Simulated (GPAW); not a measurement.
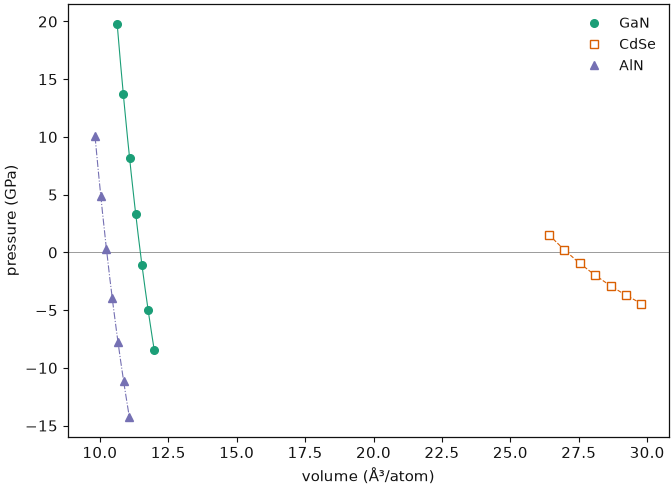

The figure shows the pressure against volume, with one curve for each compound, for AlN, CdSe and GaN (all in space group P6_3mc (No. 186)).

Calculation (GPAW 26.7.0): PAW DFT in plane waves, on a grid or in atomic orbitals, no spin polarisation; energies at scaled volumes of the given cell, shape and fractions fixed, counted from the fit's minimum, third-order Birch-Murnaghan fit. Level: LDA.

occupations Fermi–Dirac; smearing width 0.05 eV; potentials GPAW PAW data sets (gpaw data 1.2.1).

Settings that differ: GaN: wave cutoff 800 eV, k mesh 8×8×4; CdSe: wave cutoff 600 eV, k mesh 6×6×3; AlN: wave cutoff 800 eV, k mesh 8×8×5.

Order the curves by fitted equilibrium volume, smallest first.

Answer. AlN 10.289, GaN 11.514, CdSe 27.085 Å³/atom.

For GaN: read off the course of the pressure.

Answer. It falls from 19.80 GPa at volume 10.63 Å³/atom to −8.48 GPa at 11.99 Å³/atom, and changes sign near 11.48 Å³/atom.

For CdSe: read off the course of the pressure.

Answer. It falls from 1.53 GPa at volume 26.42 Å³/atom to −4.43 GPa at 29.79 Å³/atom, and changes sign near 27.08 Å³/atom.

For AlN: how does the pressure vary with volume?

Answer. It falls from 10.04 GPa at volume 9.82 Å³/atom to −14.25 GPa at 11.08 Å³/atom, and changes sign near 10.26 Å³/atom.

Keep in mind: the atomic fractions, and in a volume scan the shape, are frozen while scaling, which makes layered, chain and framework solids too stiff.

Run times: 3 timed runs behind this (LDA equation of state; inputs of 4 atoms) needed 3.5 to 6.8 min of wall time each, on one thread of various Arm Neoverse and Intel Xeon processors. The hosts were shared with other jobs.
